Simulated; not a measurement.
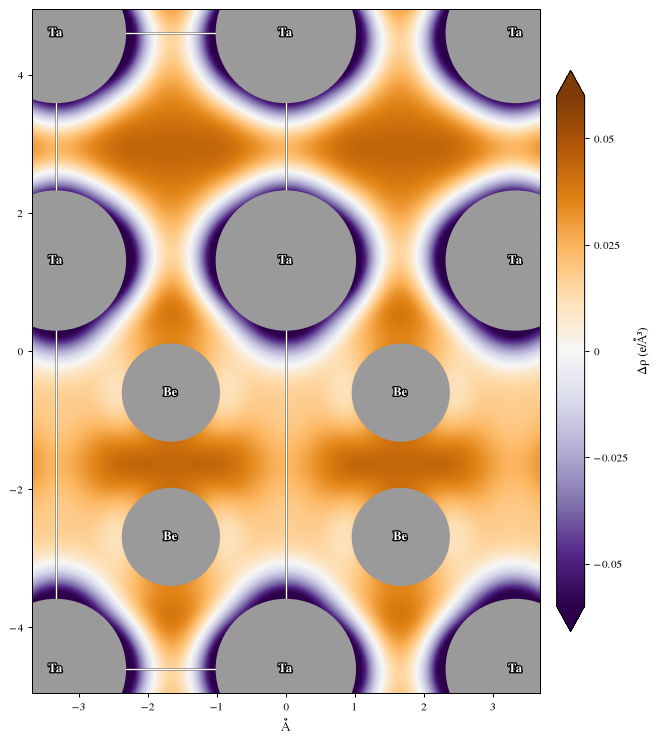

Figure. Ta₃Be₂. Density of the crystal less the sum of free-atom densities: a map on the (11̄0) plane of the conventional cell, with grey discs over the atomic cores. Cores are masked to 1.0 Å (Ta) and 0.7 Å (Be).

Space group P4/mbm. The cell comes from a database of computed structures, not from a measurement.

All numbers below come from DFT PBE, scalar-relativistic, plane waves, PAW.

In a PAW calculation such maps are meaningful between the atoms, not at the nuclei.

Q: Where does charge go when the atoms form this crystal?

A: Be–Be (2.09 Å): Δρ is +0.04 e/Å³ at the midpoint.
Be–Ta (2.54 Å): Δρ is about zero at the midpoint.
Ta–Ta (2.92 Å): Δρ is +0.018 e/Å³ at the midpoint (this contact isn't in the plane drawn).
Over the whole cell, outside the masked cores, the largest gain, 0.04 e/Å³, lies 1.1 Å from a beryllium nucleus, and the largest loss lies at the edge of the masked core of Ta.
In all about 0.21 e an atom is rearranged against the free atoms.

Cost: the run behind this (10 atoms in its input) took 3.2 min of wall time on 2 threads of Arm Neoverse N1, with a peak memory of 0.6 GiB. The host was shared, so the time is rough. The program was a development build.
